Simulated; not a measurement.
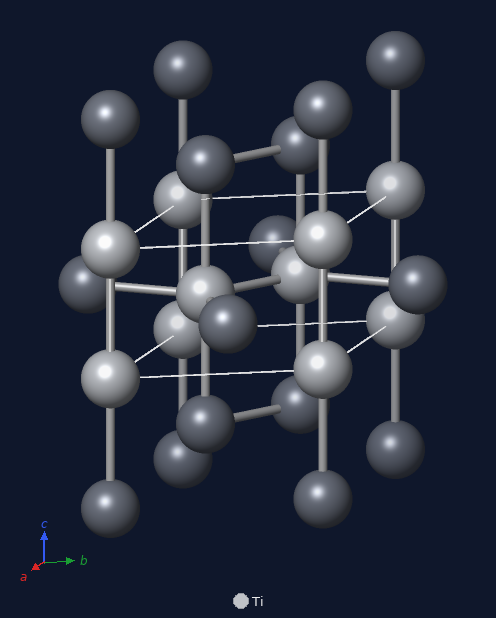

Ball-and-stick representation of a periodic structure, projected slightly off an axis. One conventional unit cell is framed, with atoms on its boundary repeated. The bonded neighbours beyond the faces are included, in fainter colours. Cell: a = 4.646 Å, b = 4.646 Å, c = 2.875 Å, α = 90.00°, β = 90.00°, γ = 120.00°.

The element is titanium. The lattice is primitive hexagonal and the space group P6/mmm (No. 191). Its structure type: ω phase (AlB₂-like). The cell holds three atoms. With the cut-offs used for the sticks, the coordination is Ti 2 to 5 (mean 4.0). Not all metal-metal contacts are counted.

The model was built from a structure listed in the Materials Project. The cell was then strained or its atoms displaced on purpose. The program was used for an electronic-structure calculation on it.

At this level of theory the cell isn't at rest (stretched, at -9 GPa), so its distances can differ from those at equilibrium, the more so the softer the solid.

Time and hardware: the PBEsol single point behind this (3 atoms in its input) took 20 s of wall time on one thread of Arm Neoverse N1. The command was `dft run input.yaml --threads 1 --pin off --max-ram 1331MiB --backend cpu --events-out ev --progress --plain --runs-dir out`. The host was shared, and the program was a development build.
